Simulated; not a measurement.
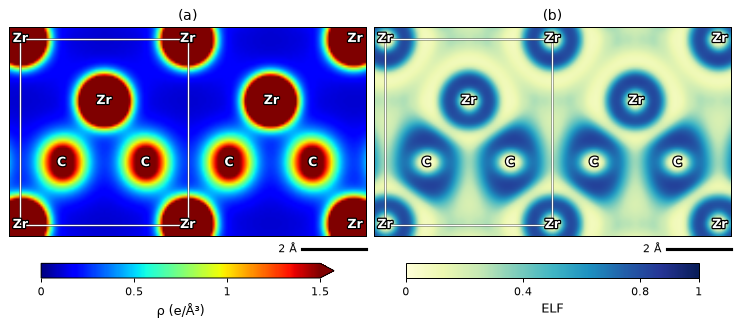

Figure. ZrC. (a) valence charge density (pseudo); (b) ELF on the (110) plane of the conventional cell.

Space group P6₃/mmc; a cell that goes back to a database of computed crystals (as listed there, or changed since), not necessarily the ambient phase.

These are results of an electronic-structure code, DFT PBEsol, scalar-relativistic, plane waves, PAW, not measurements.

The density is the valence pseudo-density of a PAW calculation; it isn't the true density close to the nuclei.

### What does the map show?

The plane passes through Zr and C nuclei.
Zr–C (2.33 Å): the density is about 0.46 e/Å³ at the midpoint; the ELF peaks at about 0.80 in the valence shell of C, 0.7 Å from its nucleus, and is about 0.20 at the midpoint; no shared electron pair shows on this line.
Between the atoms the lowest density in this plane is 0.11 e/Å³.
The features right at Zr lie inside the PAW spheres, where the map follows smoothed inner orbitals and isn't to be read closely.

### Does the calculation give a band gap?

It is metallic or semimetallic at this level of theory: no gap opens.

Time and hardware: the PBEsol cell relaxation behind this (4 atoms in its input) took 32 s (wall time) on one thread of AMD EPYC 7R43 (Zen 3), with a peak memory of 0.45 GiB. The host was shared with other jobs. The program was a development build.
